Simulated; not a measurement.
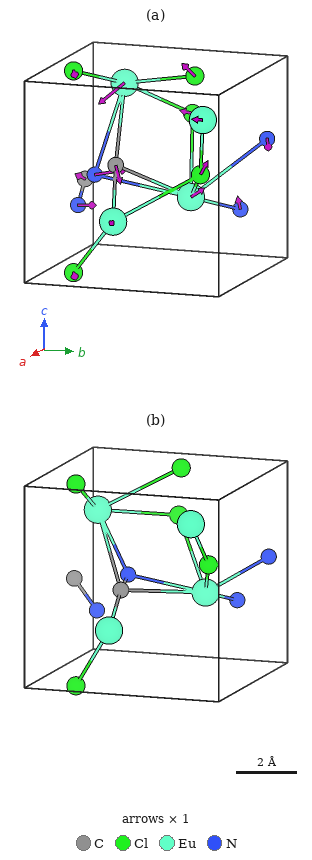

The structure of an amorphous cell of composition Eu2CN2Cl2 (coarse preliminary run) before (top) and after (bottom) a relaxation, at one scale. The purple arrows give the displacements, at their true length.

The picture is a ball-and-stick view of the cell of the calculation, seen slightly off an axis.

These are results of DFT PBE, scalar-relativistic, plane waves, PAW, not measurements.

The input:
```yaml
crystal:
  lattice:
    - [6.9571560724, 0.0, 0.0]
    - [0.0, 6.9571560724, 0.0]
    - [0.0, 0.0, 6.9571560724]
  atoms:
    - { symbol: C, position: [0.6172502946, 0.333897302, 0.5329654823] }
    - { symbol: C, position: [0.1447456933, 0.0082800866, 0.3508907046] }
    - { symbol: Cl, position: [0.7040132566, 0.1477326261, 0.0041639036] }
    - { symbol: Cl, position: [0.4305933355, 0.6755391328, 0.9621646209] }
    - { symbol: Cl, position: [0.095344848, 0.5447232773, 0.7024334747] }
    - { symbol: Cl, position: [0.7203442599, 0.8073607418, 0.5378497977] }
    - { symbol: Eu, position: [0.9825575864, 0.4506428266, 0.3314920149], spin: 7.41 }
    - { symbol: Eu, position: [0.2761346428, 0.2587379518, 0.869759089], spin: 7.41 }
    - { symbol: Eu, position: [0.966379671, 0.9071465783, 0.8632709817], spin: 7.41 }
    - { symbol: Eu, position: [0.4161302958, 0.6500844003, 0.3571841104], spin: 7.41 }
    - { symbol: "N", position: [0.4529592458, 0.1674976992, 0.4425900087] }
    - { symbol: "N", position: [0.259462741, 0.0129956049, 0.2440348124] }
    - { symbol: "N", position: [0.0494268567, 0.7744540088, 0.2343606343] }
    - { symbol: "N", position: [0.2442886238, 0.981818827, 0.6355312541] }
basis:
  ecutwfc: 420
kpoints:
  mp_grid: { grid: [1, 1, 1] }
hamiltonian:
  xc: pbe
scf:
  occupations: { method: gaussian, width: 0.1 }
  lower_state_search: "off"
  convergence: { dr2_threshold: 0.0001 }
output:
  forces: true
  stress: false
  eigenvalues: true
  populations: true
  hubbard: { sites: [{ species: Eu, l: f }] }
magnetization:
  spin_polarized: true
relax:
  adjacent_minimum: "off"
  f_tol: 0.3
  max_steps: 10
```

Command:
```bash
dft run input.yaml --threads 8 --pin off --max-ram 14336MiB --backend cpu --events-out ev --progress --plain --runs-dir out
```

### What changed between the two?

The relaxation stopped without meeting its thresholds, so the last structure isn't shown to be converged. It used up its limit of 10 steps. The atom that moves furthest is N11 (1.25 Å roughly along [0 3 1]). By element the largest moves are N 1.25 Å, Eu 1.20 Å, Cl 0.77 Å, C 0.69 Å. The cell stays as it was. Among the contacts that change: Cl6–Eu8 4.974 → 3.317 Å, Eu7–N12 3.654 → 2.821 Å, Eu8–N11 3.278 → 2.481 Å, Eu10–N14 3.241 → 2.509 Å. New near contacts form, among them: C1–N11 (1.74 → 1.19 Å), C2–N13 (1.93 → 1.40 Å), C2–N14 (2.11 → 1.42 Å), Cl6–Eu8 (4.97 → 3.32 Å). Among the angles between lasting bonds that change: Cl3–Eu8–N14 94.9° → 144.7°, Eu10–C2–N12 65.9° → 111.3°, Eu8–N14–Eu10 153.3° → 109.0°. The energy falls by 1096 meV per atom in 9 geometry steps. Largest force component: 12 eV/Å at the start, 1 eV/Å at the end.

Limits of the set-up: the periodic images lie only 7.0 Å apart, so the values are limited by the cell's size; 4f states are treated without a Hubbard U.

The PBE relaxation behind this (14 atoms in its input) lasted 44 s of wall time on 8 threads of Arm Neoverse N1, with a peak memory of 0.6 GiB. The host was shared, so the time is rough. The program was a development build.
